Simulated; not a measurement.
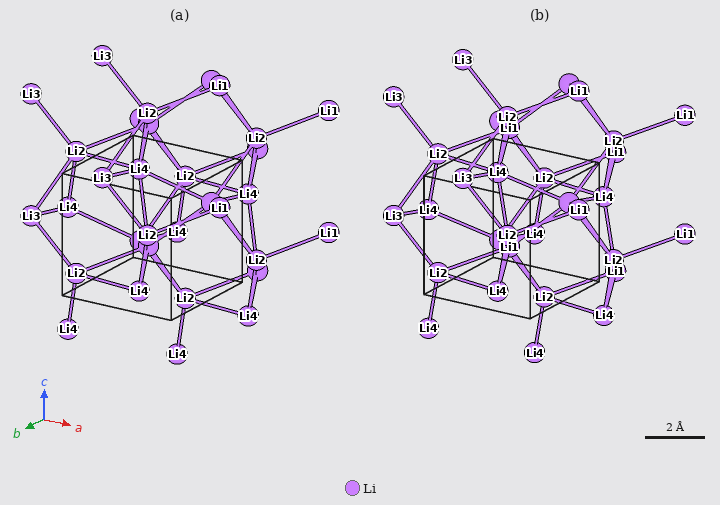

Left: a symmetric starting cell of Li. Right: the same structure after one change, at the same scale. A ball-and-stick model of the cell of the calculation, repeated 2 × 2 × 2 with one cell outlined, seen from a free direction.

Theory: DFT PBEsol, scalar-relativistic, plane waves, PAW. (plane-wave cutoff 420 eV; k-point mesh 10 × 10 × 10; occupations gaussian; smearing width 0.1 eV; no spin polarisation)

**Which change leads from the left to the right?**

All lengths are scaled by −2.7 % (volume −7.8 %) and atoms are displaced by 0.06 Å relative to the cell: Li1 0.06 Å along [1 −1 −1]. No relaxation follows. The starting cell wasn't computed here and needn't be at equilibrium, so the pressure needn't be due to the change alone.

**How do the computed properties respond?**

Near-neighbour distances before and after: Li–Li 2.728 → 2.656 Å. The space group stays P2_13 (No. 198). The pressure is 1.0 GPa (not all of it need come from the change, since the unchanged cell can be under pressure at this level too). The largest forces, 0.086 eV/Å, act on Li1, Li2, Li3 and Li4; on Li4 it points along [−1 1 −1]. The forces point along the displacements, not back (cosine 1.00).

Run time: the PBEsol single point behind this (4 atoms in its input) needed 9.1 s (wall time) on one thread (processor not recorded). Launch command: `dft run input.yaml --threads 1 --pin off --max-ram 1331MiB --backend cpu --events-out ev --progress --plain --runs-dir out`. The program was a development build.
